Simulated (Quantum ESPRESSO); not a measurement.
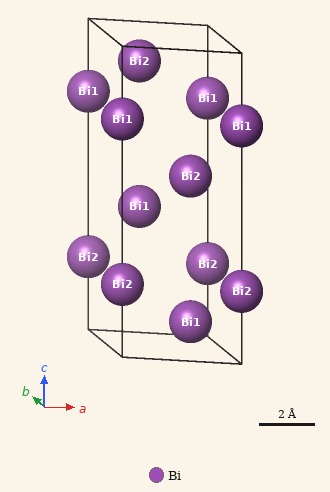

**Figure 1.** The input geometry (spheres-only view of the cell 3 times as large as that of the calculation, set on its symmetry axes, seen slightly off an axis; atoms are numbered from 1 in the order of the input). An atom can appear more than once, as a periodic image.

Geometry relaxation, with input and output: Bi (part 1 of 4)

Bi (R-3m, 2 atoms in the cell), computed with Kohn-Sham DFT of a periodic cell, PBE with D3(BJ), spin-orbit coupling, PSlibrary FR PAW PBE, no spin polarisation (Quantum ESPRESSO 7.5).

The structure derives from an entry of the Crystallography Open Database.

**What the program printed**
```
This program is part of the open-source Quantum ESPRESSO suite
     for quantum simulation of materials; please cite
         "P. Giannozzi et al., J. Phys.:Condens. Matter 21 395502 (2009);
         "P. Giannozzi et al., J. Phys.:Condens. Matter 29 465901 (2017);
         "P. Giannozzi et al., J. Chem. Phys. 152 154105 (2020);
          URL
     in publications or presentations arising from this work. More details at

     file Bi.upf: wavefunction(s)  6P 6P 5D 5D renormalized
     Message from routine setup:
     using ibrav=0 with symmetry is DISCOURAGED, use correct ibrav instead

     G-vector sticks info
     --------------------
     sticks:   dense  smooth     PW     G-vecs:    dense   smooth      PW
     Sum        2677    1069    321                89903    22629    3697

     Using Slab Decomposition

     bravais-lattice index     =            0
     lattice parameter (alat)  =       8.9365  a.u.
     unit-cell volume          =     473.3229 (a.u.)^3
     number of atoms/cell      =            2
     number of atomic types    =            1
     number of electrons       =        30.00
     number of Kohn-Sham states=           44
     kinetic-energy cutoff     =      50.0000  Ry
     charge density cutoff     =     502.0000  Ry
     scf convergence threshold =      4.0E-10
     mixing beta               =       0.5000
     number of iterations used =            8  plain     mixing
     energy convergence thresh.=      1.0E-05
     force convergence thresh. =      4.0E-04
     Exchange-correlation= SLA  PW   PBX  PBC
                           (   1   4   3   4   0   0   0)
     nstep                     =           40

     Non magnetic calculation with spin-orbit

     celldm(1)=   8.936477  celldm(2)=   0.000000  celldm(3)=   0.000000
     celldm(4)=   0.000000  celldm(5)=   0.000000  celldm(6)=   0.000000

     crystal axes: (cart. coord. in units of alat)
               a(1) = (   0.479490   0.276834   0.832738 )
               a(2) = (  -0.479490   0.276834   0.832738 )
               a(3) = (   0.000000  -0.553668   0.832738 )

     reciprocal axes: (cart. coord. in units 2 pi/alat)
               b(1) = (  1.042774  0.602046  0.400286 )
               b(2) = ( -1.042774  0.602046  0.400286 )
               b(3) = (  0.000000 -1.204092  0.400286 )

     PseudoPot. # 1 for Bi read from file:
     Bi.upf
     Pseudo is Projector augmented-wave + core cor, Zval = 15.0
     Generated using &quot;atomic&quot; code by A. Dal Corso  v.6.2.2
     Shape of augmentation charge: PSQ
     Using radial grid of 1283 points, 10 beta functions with:
                l(1) =   0
                l(2) =   0
                l(3) =   1
                l(4) =   1
                l(5) =   1
                l(6) =   1
                l(7) =   2
                l(8) =   2
                l(9) =   2
               l(10) =   2
     Q(r) pseudized with 0 coefficients

     atomic species   valence    mass     pseudopotential
     Bi               15.00   208.98040     Bi( 1.00)

     12 Sym. Ops., with inversion, found

   Cartesian axes

     site n.     atom                  positions (alat units)
         1        Bi     tau(   1) = (   0.0000000   0.0000000   1.9136312  )
         2        Bi     tau(   2) = (   0.0000000  -0.0000000   0.5845819  )

     --------------------------------------------
     DFT-D3 Dispersion Correction (3-body terms):
     --------------------------------------------
       Reference C6 values for interpolation:

         atom   Coordination number   C6
         Bi         0.000          1235.06
         Bi         0.982          1188.09
         Bi         1.966          1132.10
         Bi         2.950          1067.76

       Values used:

         atom   Coordination number  R0_AB[au]  C6      C8
         Bi         5.144            3.890   1067.76 147315.96
         Bi         5.144            3.890   1067.76 147315.96

         Molecular C6 ( Ry / a.u.^6 ) =      4271.05

     number of k points=    13  Fermi-Dirac smearing, width (Ry)=  0.0018
                       cart. coord. in units 2pi/alat
        k(    1) = (   0.0000000   0.0000000   0.0000000), wk =   0.0156250
        k(    2) = (   0.0000000  -0.3010229   0.1000715), wk =   0.0937500
        k(    3) = (  -0.0000000   0.6020458  -0.2001431), wk =   0.0468750
        k(    4) = (  -0.2606935  -0.1505115   0.2001431), wk =   0.0937500
        k(    5) = (  -0.2606935   0.7525573  -0.1000715), wk =   0.1875000
        k(    6) = (  -0.2606935   0.4515344   0.0000000), wk =   0.0937500
        k(    7) = (   0.5213870   0.3010229  -0.4002861), wk =   0.0468750
        k(    8) = (   0.0000000   0.0000000   0.3002146), wk =   0.0312500
        k(    9) = (  -0.0000000   0.9030688   0.0000000), wk =   0.0937500
        k(   10) = (  -0.0000000   0.6020458   0.1000715), wk =   0.0937500
        k(   11) = (   0.7820805   0.4515344  -0.3002146), wk =   0.0937500
        k(   12) = (   0.7820805   0.1505115  -0.2001431), wk =   0.0937500
        k(   13) = (  -0.0000000   0.0000000  -0.6004292), wk =   0.0156250

     Dense  grid:    89903 G-vectors     FFT dimensions: (  64,  64,  64)

     Smooth grid:    22629 G-vectors     FFT dimensions: (  45,  45,  45)

     Initial potential from superposition of free atoms

     starting charge      29.9983, renormalised to      30.0000
     Starting wfcs are   36 randomized atomic wfcs +    8 random wfcs

     Self-consistent Calculation

     iteration #  1     ecut=    50.00 Ry     beta= 0.50
     Davidson diagonalization with overlap
     ethr =  1.00E-02,  avg # of iterations =  7.0

     Threshold (ethr) on eigenvalues was too large:
     Diagonalizing with lowered threshold

     Davidson diagonalization with overlap
     ethr =  2.59E-05,  avg # of iterations =  8.1

     total energy              =   -1828.89001298 Ry
     estimated scf accuracy    <       0.00779020 Ry

     iteration #  2     ecut=    50.00 Ry     beta= 0.50
     Davidson diagonalization with overlap
     ethr =  2.60E-05,  avg # of iterations =  1.0

     total energy              =   -1828.89082819 Ry
     estimated scf accuracy    <       0.00148254 Ry

     iteration #  3     ecut=    50.00 Ry     beta= 0.50
     Davidson diagonalization with overlap
     ethr =  4.94E-06,  avg # of iterations =  2.2

     total energy              =   -1828.89097767 Ry
     estimated scf accuracy    <       0.00010969 Ry

     iteration #  4     ecut=    50.00 Ry     beta= 0.50
     Davidson diagonalization with overlap
     ethr =  3.66E-07,  avg # of iterations =  3.0

     total energy              =   -1828.89099431 Ry
     estimated scf accuracy    <       0.00000999 Ry

     iteration #  5     ecut=    50.00 Ry     beta= 0.50
     Davidson diagonalization with overlap
     ethr =  3.33E-08,  avg # of iterations =  2.0

     total energy              =   -1828.89099610 Ry
     estimated scf accuracy    <       0.00000044 Ry

     iteration #  6     ecut=    50.00 Ry     beta= 0.50
     Davidson diagonalization with overlap
     ethr =  1.46E-09,  avg # of iterations =  2.8

     total energy              =   -1828.89099622 Ry
     estimated scf accuracy    <       0.00000004 Ry

     iteration #  7     ecut=    50.00 Ry     beta= 0.50
     Davidson diagonalization with overlap
     ethr =  1.37E-10,  avg # of iterations =  2.2

     total energy              =   -1828.89099624 Ry
     estimated scf accuracy    <          1.6E-09 Ry

     iteration #  8     ecut=    50.00 Ry     beta= 0.50
     Davidson diagonalization with overlap
     ethr =  5.19E-12,  avg # of iterations =  3.8

     End of self-consistent calculation

          k = 0.0000 0.0000 0.0000 (  2819 PWs)   bands (ev):

   -14.4423 -14.4423 -14.4300 -14.4300 -14.3683 -14.3683 -14.3630 -14.3630
   -11.5353 -11.5353 -11.5148 -11.5148 -11.5132 -11.5132 -11.2938 -11.2938
   -11.2920 -11.2920 -11.2835 -11.2835  -3.1709  -3.1709   2.5469   2.5469
     6.9070   6.9070   9.1302   9.1302   9.3449   9.3449  10.8076  10.8076
    13.2078  13.2078  13.5704  13.5704  15.4788  15.4788  15.6497  15.6497
    15.7947  15.7947  16.0016  16.0019

          k = 0.0000-0.3010 0.1001 (  2824 PWs)   bands (ev):

   -14.4316 -14.4316 -14.4206 -14.4206 -14.3716 -14.3716 -14.3664 -14.3664
   -11.5169 -11.5169 -11.5065 -11.5065 -11.4629 -11.4629 -11.3486 -11.3486
   -11.3165 -11.3165 -11.2960 -11.2960  -2.5890  -2.5890   1.3155   1.3155
     7.2151   7.2151   8.8034   8.8034   9.3403   9.3403  10.2341  10.2341
    11.7486  11.7486  12.2127  12.2127  15.1382  15.1382  16.0103  16.0103
    16.6177  16.6177  19.0566  19.0567

          k =-0.0000 0.6020-0.2001 (  2812 PWs)   bands (ev):

   -14.4209 -14.4209 -14.4060 -14.4060 -14.3800 -14.3800 -14.3696 -14.3696
   -11.4896 -11.4896 -11.4627 -11.4627 -11.4110 -11.4110 -11.4092 -11.4092
   -11.3535 -11.3535 -11.3357 -11.3357  -1.2264  -1.2264  -0.5903  -0.5903
     7.8915   7.8915   7.9356   7.9356   9.7197   9.7197   9.8023   9.8023
    10.6244  10.6244  11.0290  11.0290  17.3684  17.3684  18.2466  18.2466
    19.0460  19.0464  19.2208  19.2211

          k =-0.2607-0.1505 0.2001 (  2828 PWs)   bands (ev):

   -14.4405 -14.4405 -14.4122 -14.4122 -14.3785 -14.3785 -14.3591 -14.3591
   -11.5326 -11.5326 -11.4902 -11.4902 -11.4602 -11.4602 -11.3641 -11.3641
   -11.3218 -11.3218 -11.2776 -11.2776  -2.4555  -2.4555   1.3829   1.3829
     6.5030   6.5030   7.6764   7.6764   8.3636   8.3636  11.9864  11.9864
    12.3144  12.3144  13.5355  13.5355  14.8878  14.8878  17.2414  17.2414
    17.5874  17.5874  17.8248  17.8248

          k =-0.2607 0.7526-0.1001 (  2820 PWs)   bands (ev):

   -14.4344 -14.4344 -14.4077 -14.4077 -14.3807 -14.3807 -14.3573 -14.3573
   -11.5157 -11.5157 -11.4672 -11.4672 -11.4341 -11.4341 -11.3834 -11.3834
   -11.3559 -11.3559 -11.3001 -11.3001  -1.3545  -1.3545   0.0375   0.0375
     5.9593   5.9593   6.7826   6.7826   8.0309   8.0309  11.7818  11.7818
    13.1674  13.1674  13.9063  13.9063  14.7804  14.7804  18.1637  18.1637
    19.2456  19.2456  19.7060  19.7062

          k =-0.2607 0.4515 0.0000 (  2828 PWs)   bands (ev):

   -14.4330 -14.4330 -14.3985 -14.3985 -14.3897 -14.3897 -14.3590 -14.3590
   -11.5122 -11.5122 -11.4671 -11.4671 -11.4257 -11.4257 -11.3978 -11.3978
   -11.3468 -11.3468 -11.3077 -11.3077  -1.6616  -1.6616   0.2093   0.2093
     6.1491   6.1491   7.8725   7.8725   8.8893   8.8893  10.4841  10.4841
    11.4473  11.4473  14.2087  14.2087  15.4075  15.4075  16.8874  16.8874
    18.2606  18.2606  18.9270  18.9270

          k = 0.5214 0.3010-0.4003 (  2828 PWs)   bands (ev):

   -14.4429 -14.4429 -14.4155 -14.4155 -14.3719 -14.3719 -14.3534 -14.3534
   -11.5348 -11.5348 -11.4715 -11.4715 -11.4401 -11.4401 -11.3840 -11.3840
   -11.3497 -11.3497 -11.2707 -11.2707  -1.3109  -1.3109   0.5208   0.5208
     4.9689   4.9689   6.0313   6.0313   7.4249   7.4249  12.1133  12.1133
    13.8851  13.8851  16.0069  16.0069  16.4412  16.4412  19.3542  19.3542
    19.7050  19.7051  19.9518  19.9520

          k = 0.0000 0.0000 0.3002 (  2834 PWs)   bands (ev):

   -14.4347 -14.4347 -14.4188 -14.4188 -14.3718 -14.3718 -14.3680 -14.3680
   -11.5207 -11.5207 -11.4944 -11.4944 -11.4910 -11.4910 -11.3190 -11.3190
   -11.3135 -11.3135 -11.3062 -11.3062  -2.7093  -2.7093   1.3659   1.3659
     7.3382   7.3382   9.0680   9.0680   9.5138   9.5138  10.2563  10.2563
    11.9370  11.9370  12.2536  12.2536  15.0993  15.0993  16.5530  16.5530
    16.5804  16.5804  18.6164  18.6164

          k =-0.0000 0.9031 0.0000 (  2828 PWs)   bands (ev):

   -14.4288 -14.4288 -14.4146 -14.4146 -14.3728 -14.3728 -14.3670 -14.3670
   -11.5055 -11.5055 -11.4925 -11.4925 -11.4403 -11.4403 -11.3700 -11.3700
   -11.3294 -11.3294 -11.3169 -11.3169  -1.9050  -1.9050   0.4231   0.4231
     6.0995   6.0995   8.0097   8.0097   9.2554   9.2554  10.5369  10.5369
    11.6571  11.6571  14.2819  14.2819  15.8253  15.8253  16.8848  16.8848
    17.5580  17.5580  18.6267  18.6268

          k =-0.0000 0.6020 0.1001 (  2832 PWs)   bands (ev):

   -14.4332 -14.4332 -14.4113 -14.4113 -14.3758 -14.3758 -14.3600 -14.3600
   -11.5162 -11.5162 -11.4660 -11.4660 -11.4319 -11.4319 -11.3897 -11.3897
   -11.3538 -11.3538 -11.2990 -11.2990  -1.3319  -1.3319  -0.0063  -0.0063
     6.0399   6.0399   6.7501   6.7501   8.1135   8.1135  11.6988  11.6988
    13.1167  13.1167  13.7127  13.7127  14.5175  14.5175  18.5834  18.5834
    19.4724  19.4725  19.8988  19.8988

          k = 0.7821 0.4515-0.3002 (  2841 PWs)   bands (ev):

   -14.4338 -14.4338 -14.4132 -14.4132 -14.3743 -14.3743 -14.3621 -14.3621
   -11.5190 -11.5190 -11.4755 -11.4755 -11.4472 -11.4472 -11.3685 -11.3685
   -11.3451 -11.3451 -11.2989 -11.2989  -1.6629  -1.6629   0.3070   0.3070
     5.9169   5.9169   6.9964   6.9964   8.2564   8.2564  11.8334  11.8334
    13.2880  13.2880  14.1727  14.1727  14.7457  14.7457  18.1978  18.1978
    19.0671  19.0671  19.9536  19.9538

          k = 0.7821 0.1505-0.2001 (  2826 PWs)   bands (ev):

   -14.4348 -14.4348 -14.4147 -14.4147 -14.3744 -14.3744 -14.3562 -14.3562
   -11.5144 -11.5144 -11.4816 -11.4816 -11.4297 -11.4297 -11.3802 -11.3802
   -11.3457 -11.3457 -11.3041 -11.3041  -0.9253  -0.9253  -0.2040  -0.2040
     5.4612   5.4612   5.6593   5.6593   9.3315   9.3315  10.5068  10.5068
    14.5563  14.5563  15.1393  15.1393  15.6628  15.6628  16.3644  16.3644
    20.1245  20.1246  20.3005  20.3008

          k =-0.0000 0.0000-0.6004 (  2890 PWs)   bands (ev):

   -14.4260 -14.4260 -14.4040 -14.4040 -14.3769 -14.3769 -14.3768 -14.3768
   -11.5015 -11.5015 -11.4695 -11.4695 -11.4588 -11.4588 -11.3567 -11.3567
   -11.3392 -11.3392 -11.3327 -11.3327  -1.9150  -1.9150   0.0034   0.0034
     7.9848   7.9848   8.4473   8.4473   9.9088   9.9088  10.1526  10.1526
    10.8540  10.8540  11.0818  11.0818  16.8834  16.8834  18.7647  18.7648
    19.0308  19.0351  19.1490  19.3964

     the Fermi energy is     9.7907 ev

!    total energy              =   -1828.89099624 Ry
     total all-electron energy =    -86326.527127 Ry
     estimated scf accuracy    <          1.2E-10 Ry
     smearing contrib. (-TS)   =      -0.00015452 Ry
     internal energy E=F+TS    =   -1828.89084173 Ry

     The total energy is F=E-TS. E is the sum of the following terms:
     one-electron contribution =    -102.11275908 Ry
     hartree contribution      =      73.02158736 Ry
     xc contribution           =     -64.51173933 Ry
     ewald contribution        =    -205.32076175 Ry
     DFT-D3 Dispersion         =      -0.06373274 Ry
     one-center paw contrib.   =   -1529.90343619 Ry

     convergence has been achieved in   8 iterations

     Forces acting on atoms (cartesian axes, Ry/au):

     atom    1 type  1   force =    -0.00000000   -0.00000000    0.00193284
     atom    2 type  1   force =     0.00000000    0.00000000   -0.00193284

     Total force =     0.002733     Total SCF correction =     0.000009

     BFGS Geometry Optimization
     Energy error            =      7.5E-06 Ry
     Gradient error          =      1.9E-03 Ry/Bohr

     number of scf cycles    =   1
     number of bfgs steps    =   0

     energy             new  =   -1828.8909962423 Ry

     new trust radius        =       0.0019328378 bohr
     new conv_thr            =       0.0000000004 Ry

ATOMIC_POSITIONS (crystal)
Bi               0.7660865764        0.7660865764        0.7660865764
Bi               0.2339134236        0.2339134236        0.2339134236

     NEW-OLD atomic charge density approx. for the potential

     Self-consistent Calculation

     iteration #  1     ecut=    50.00 Ry     beta= 0.50
     Davidson diagonalization with overlap
     ethr =  1.00E-06,  avg # of iterations =  4.0

     Threshold (ethr) on eigenvalues was too large:
     Diagonalizing with lowered threshold

     Davidson diagonalization with overlap
     ethr =  4.24E-09,  avg # of iterations =  4.0

     total energy              =   -1828.89100241 Ry
     estimated scf accuracy    <       0.00000120 Ry

     iteration #  2     ecut=    50.00 Ry     beta= 0.50
     Davidson diagonalization with overlap
     ethr =  4.00E-09,  avg # of iterations =  2.0

     total energy              =   -1828.89100265 Ry
     estimated scf accuracy    <       0.00000001 Ry

     iteration #  3     ecut=    50.00 Ry     beta= 0.50
     Davidson diagonalization with overlap
     ethr =  4.23E-11,  avg # of iterations =  3.5

     total energy              =   -1828.89100289 Ry
     estimated scf accuracy    <       0.00000009 Ry

     iteration #  4     ecut=    50.00 Ry     beta= 0.50
     Davidson diagonalization with overlap
     ethr =  4.23E-11,  avg # of iterations =  3.0

     total energy              =   -1828.89100300 Ry
     estimated scf accuracy    <       0.00000004 Ry

     iteration #  5     ecut=    50.00 Ry     beta= 0.50
     Davidson diagonalization with overlap
     ethr =  4.23E-11,  avg # of iterations =  3.0

     total energy              =   -1828.89100304 Ry
     estimated scf accuracy    <          7.3E-09 Ry

     iteration #  6     ecut=    50.00 Ry     beta= 0.50
     Davidson diagonalization with overlap
     ethr =  2.43E-11,  avg # of iterations =  2.2

     total energy              =   -1828.89100305 Ry
     estimated scf accuracy    <          7.7E-10 Ry

     iteration #  7     ecut=    50.00 Ry     beta= 0.50
     Davidson diagonalization with overlap
     ethr =  2.56E-12,  avg # of iterations =  3.0

     End of self-consistent calculation

          k = 0.0000 0.0000 0.0000 (  2819 PWs)   bands (ev):

   -14.4425 -14.4425 -14.4300 -14.4300 -14.3683 -14.3683 -14.3630 -14.3630
   -11.5356 -11.5356 -11.5150 -11.5150 -11.5132 -11.5132 -11.2936 -11.2936
   -11.2920 -11.2920 -11.2833 -11.2833  -3.1724  -3.1724   2.5483   2.5483
     6.9072   6.9072   9.1315   9.1315   9.3437   9.3437  10.8058  10.8058
    13.2034  13.2034  13.5692  13.5692  15.4830  15.4830  15.6519  15.6519
    15.7978  15.7978  16.0006  16.0007

          k = 0.0000-0.3010 0.1001 (  2824 PWs)   bands (ev):

   -14.4318 -14.4318 -14.4207 -14.4207 -14.3716 -14.3716 -14.3663 -14.3663
   -11.5171 -11.5171 -11.5068 -11.5068 -11.4628 -11.4628 -11.3487 -11.3487
   -11.3163 -11.3163 -11.2957 -11.2957  -2.5904  -2.5904   1.3161   1.3161
     7.2147   7.2147   8.7999   8.7999   9.3404   9.3404  10.2368  10.2368
    11.7500  11.7500  12.2146  12.2146  15.1378  15.1378  16.0101  16.0101
    16.6167  16.6167  19.0566  19.0566

          k =-0.0000 0.6020-0.2001 (  2812 PWs)   bands (ev):

   -14.4211 -14.4211 -14.4061 -14.4061 -14.3799 -14.3799 -14.3695 -14.3695
   -11.4900 -11.4900 -11.4630 -11.4630 -11.4110 -11.4110 -11.4093 -11.4093
   -11.3532 -11.3532 -11.3353 -11.3353  -1.2287  -1.2287  -0.5892  -0.5892
     7.8885   7.8885   7.9337   7.9337   9.7191   9.7191   9.8018   9.8018
    10.6293  10.6293  11.0345  11.0345  17.3670  17.3670  18.2490  18.2490
    19.0440  19.0441  19.2199  19.2200

          k =-0.2607-0.1505 0.2001 (  2828 PWs)   bands (ev):

   -14.4407 -14.4407 -14.4123 -14.4123 -14.3784 -14.3784 -14.3591 -14.3591
   -11.5328 -11.5328 -11.4905 -11.4905 -11.4602 -11.4602 -11.3641 -11.3641
   -11.3216 -11.3216 -11.2775 -11.2775  -2.4570  -2.4570   1.3838   1.3838
     6.5024   6.5024   7.6751   7.6751   8.3655   8.3655  11.9873  11.9873
    12.3113  12.3113  13.5367  13.5367  14.8906  14.8906  17.2405  17.2405
    17.5877  17.5877  17.8234  17.8234

          k =-0.2607 0.7526-0.1001 (  2820 PWs)   bands (ev):
```

The PBE+D3(BJ) relaxation with spin-orbit coupling behind this (2 atoms in its input) took 6.3 min (wall time) on one thread of AMD EPYC 7B13 (Zen 3). The command was `OMP_NUM_THREADS=1 pw.x -in pw.in > pw.out`. The host was shared with other jobs, which can slow a run.
